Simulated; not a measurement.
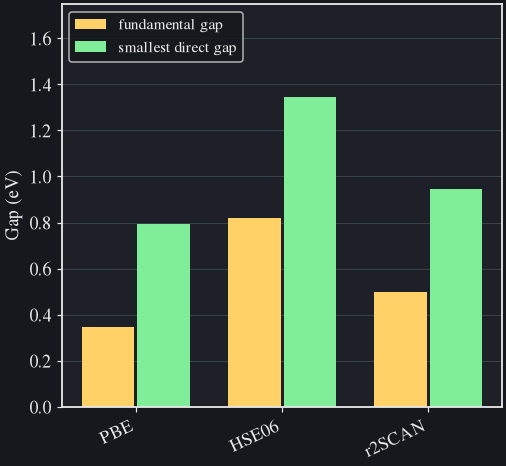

Gaps of As2Ru, space group Pnnm, 6 atoms in the cell, uniaxial (y) strain −2.8%, at several levels of theory on one cell (plane waves and PAW; edges over the mesh and the special points).

> How does the gap depend on the level, and does its kind change?

In rising order: PBE 0.34 eV, r2SCAN 0.50 eV and HSE06 0.82 eV. It is indirect at every level.

Cost: 3 timed runs behind this (inputs of 6 atoms) needed 2.7 to 54 s of wall time each, on 4 threads of Intel Xeon 6975P-C (Granite Rapids). The hosts were shared, and the program was a development build.
